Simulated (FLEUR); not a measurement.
```
Ta Se
1.0
     3.50985    0.00000    0.00000
    -1.75492    3.03962    0.00000
     0.00000    0.00000    6.59960
Ta Se
1 2
Direct
  0.00000 0.00000 0.00000
  0.33333 0.66667 0.24661
  0.66667 0.33333 0.75339
```

Space group P-3m1; a structure from a database of computed crystals, not necessarily the ambient phase; not relaxed (largest force 0.3 eV/Å).

Theory: Kohn-Sham DFT of a periodic cell, PBE, all-electron in FLEUR.

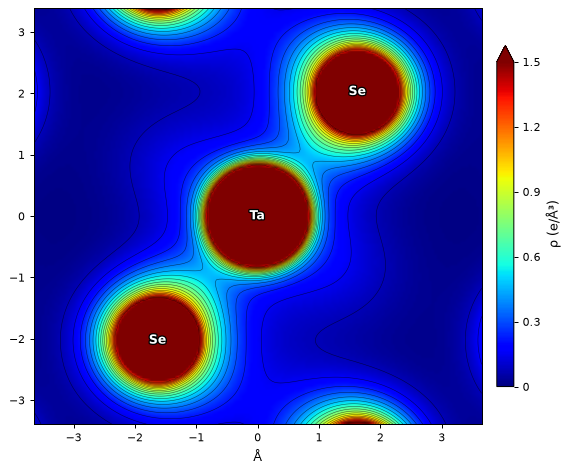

TaSe$_{2}$. Total electron density on the (110) plane of the conventional cell.

Read the bonding off the picture.

- The section cuts through Ta and Se sites.
- Ta–Se (2.60 Å): ρ at the midpoint is about 0.47 e/Å³.
- Between the atoms the lowest density in this plane is 0.009 e/Å³.

The PBE single point behind this (3 atoms in its input) took 7.3 min on one thread of Intel Xeon Platinum 8375C (Ice Lake). The command was `inpgen -f crystal.txt -profile fastHighL; fleur_MPI`. The host was shared with other jobs, which can slow a run.
